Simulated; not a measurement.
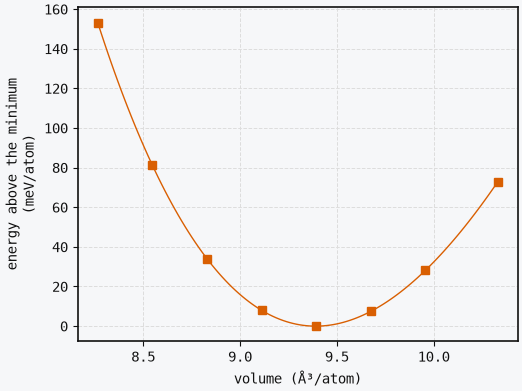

Plotted: energy above the minimum against volume.

Method: third-order Birch-Murnaghan fit to density functional energies at scaled volumes of the given relaxed cell, shape and atoms relaxed at each volume (as far as symmetry leaves them free); energies count from the fitted minimum; plane waves with PAW datasets, Γ-centred k mesh. Level: PBE, no spin polarisation.

For which of these solids was it computed?
A. Rb₃Sb, P6_3/mmc (No. 194)
B. BaCu₂As₂, I4/mmm (No. 139)
C. Cr₂B, I4/mcm (No. 140)

Answer. C, Cr₂B: energy above the minimum from 0.0 meV/atom to 153.2 meV/atom, V0 9.391 Å³/atom, B0 292 GPa. The others give: BaCu₂As₂, energy above the minimum from 0.1 meV/atom to 34.3 meV/atom, V0 21.01 Å³/atom, B0 53.9 GPa; Rb₃Sb, energy above the minimum from 0.0 meV/atom to 28.7 meV/atom, V0 50.82 Å³/atom, B0 9.88 GPa.

For Cr₂B, limits of the calculation: no spin polarisation, a magnetic state may lie lower.

For Rb₃Sb, limits of the calculation: a crossing between the sampled k points may be missed; the gap is small or closes, and spin-orbit coupling could change it; narrow smearing for a metal.

Wall time of the runs with 5 to 8 atoms in the input, where recorded: PBE fixed-volume relaxation (19 runs), 24 s to 2.9 min each; PBE cell relaxation (3 runs), 42 s to 2.7 min each. They ran on 2 threads of Arm Neoverse V1 or Arm Neoverse V2. This isn't a like-for-like benchmark. The hosts were shared, and the program was a development build.
